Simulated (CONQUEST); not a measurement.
## Energy of La2O3 along an even scaling of the cell

System: La2O3 (P-3m1, 10 atoms in the cell).
Method: Kohn-Sham DFT of a periodic cell, PBEsol, PseudoDojo NC PBEsol, no spin polarisation (CONQUEST 1.3).

The 7 runs differ only in the geometry, by an even scaling of the cell at fixed fractional positions. The structure derives from a Materials Project entry.

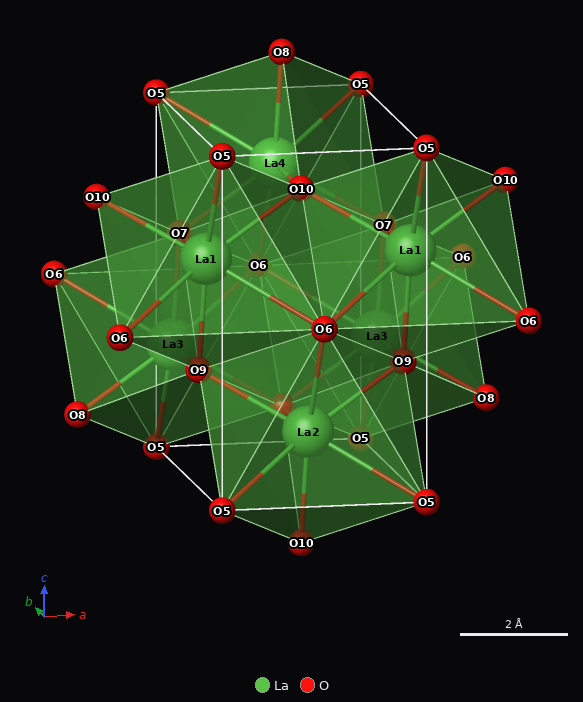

Figure 1. The structure of run 4 (polyhedral view of the cell of the calculation, seen slightly off an axis; polyhedra are completed across the faces of the cell; atoms are numbered from 1 in the order of the input). An atom can appear more than once, as a periodic image.

### Input of run 4
```
IO.Title La2O3
IO.Coordinates coords.dat
IO.FractionalAtomicCoords T
IO.Iprint 2
IO.Iprint_init 1
General.NumberOfSpecies 2
General.PseudopotentialType hamann
AtomMove.TypeOfRun static
AtomMove.FullStress T
Grid.PointsAlongX 48
Grid.PointsAlongY 64
Grid.PointsAlongZ 72
DM.SolutionMethod diagon
Diag.MPMesh T
Diag.GammaCentred T
Diag.MPMeshX 7
Diag.MPMeshY 5
Diag.MPMeshZ 4
Diag.kT 0.00183747
minE.SCTolerance 1e-6
SC.MaxIters 100
IO.AtomChargeOutput T
%block ChemicalSpeciesLabel
1 138.910 La
2 16.000 O
%endblock
```

Command:
```bash
OMP_NUM_THREADS=1 Conquest
```

Lattice vectors (Å) and fractional positions of run 4:
```
   3.930778    0.000000    0.000000
   0.000000    6.111954    0.000000
   0.000000    0.000000    6.808307
La  0.000000  0.246236  0.666667
La  0.500000  0.246236  0.166667
La  0.000000  0.753764  0.333333
La  0.500000  0.753764  0.833333
O   0.000000  0.000000  0.000000
O   0.500000  0.000000  0.500000
O   0.000000  0.645891  0.666667
O   0.500000  0.645891  0.166667
O   0.000000  0.354109  0.333333
O   0.500000  0.354109  0.833333
```

Run 2 has the same physical settings and fractional positions; its lattice vectors (Å) are:
```
   3.877653    0.000000    0.000000
   0.000000    6.029349    0.000000
   0.000000    0.000000    6.716292
```

### Results, with one run withheld

```csv
run,volume per atom (Å³),"free energy per atom, from the lowest run given (meV)",pressure (GPa),gap on the mesh (eV)
1,15.375,19.19,8.14,3.77
2,15.703,?,?,?
3,16.030,0.00,1.46,3.79
4,16.357,0.05,−1.43,3.79
5,16.684,5.57,−4.05,3.78
6,17.011,16.13,−6.13,3.76
7,17.338,30.81,−8.24,3.73
```

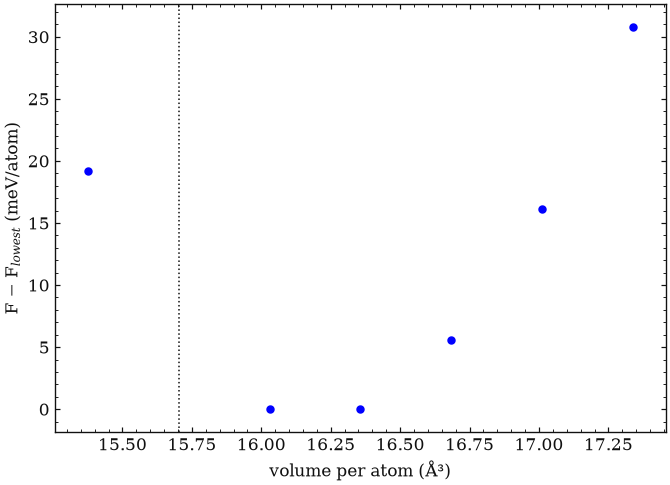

Figure 2. Free energy per atom of the runs given; the dotted line marks run 2.

What should run 2 give?

A cubic polynomial in V^(−2/3) (the Birch–Murnaghan form), fitted to the 6 runs given, misses them by at most 0.07 meV per atom. With x = V^(−2/3) − 0.15464 Å⁻², it reads F = 1.0342 − 2133.1 x + 6.4903e+05 x² + 1.8509e+06 x³ (meV per atom). At run 2 it gives 6.08 meV per atom, and the run itself gives 6.09. The slope of the fit gives a pressure −dF/dV of 4.63 GPa there, and the run prints 4.64 GPa. The fit has its minimum at 16.187 Å³ per atom, where V d²F/dV² gives 141 GPa. Cell shape and fractional positions are held, so this is the stiffness under even scaling; the relaxed bulk modulus wasn't computed. The gap on the mesh lies between 3.73 eV (run 7) and 3.79 eV (run 4); run 2 has 3.78 eV. These are gaps of this functional on this mesh, which can miss the band edges; they aren't the measured gap.

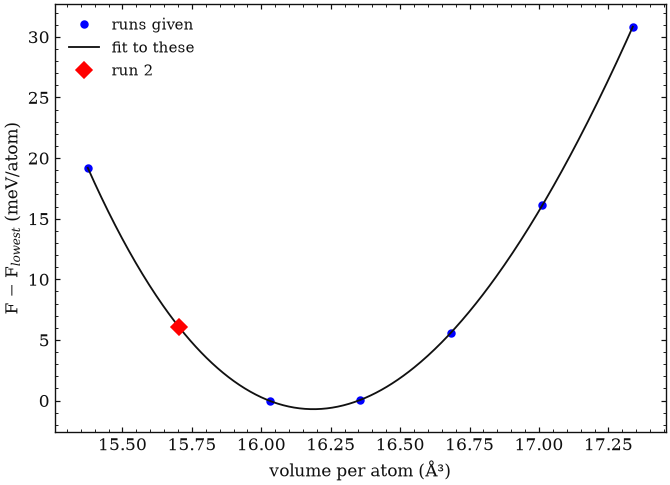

Figure 3. The fit and the withheld run.

### Some lines of the output (run 2)
```
[...]
      Using Fermi-Dirac smearing
          DFT Total Energy                 :      -239.427130383319820 Ha
          DFT Total Energy                 :      -239.417985419149943 Ha
          DFT Total Energy                 :      -240.069037340738845 Ha
          DFT Total Energy                 :      -240.061289151444356 Ha
          DFT Total Energy                 :      -240.069122822996576 Ha
          DFT Total Energy                 :      -240.070444853102316 Ha
          DFT Total Energy                 :      -240.070494017099492 Ha
          DFT Total Energy                 :      -240.070497579517166 Ha
          DFT Total Energy                 :      -240.070497901330754 Ha
          DFT Total Energy                 :      -240.070497932092337 Ha
      |* DFT total energy        =      -240.070497932092337 Ha
    force: Average pressure:      4.63754545 GPa
```

Notes: With a small basis of atomic orbitals these values can differ much from converged plane-wave results.

Run times: 7 timed runs behind this (PBEsol equation of state) needed 4.8 to 5.6 min of wall time each (median 4.9 min), on one thread of Intel Xeon 6975P-C (Granite Rapids). The hosts were shared with other jobs.
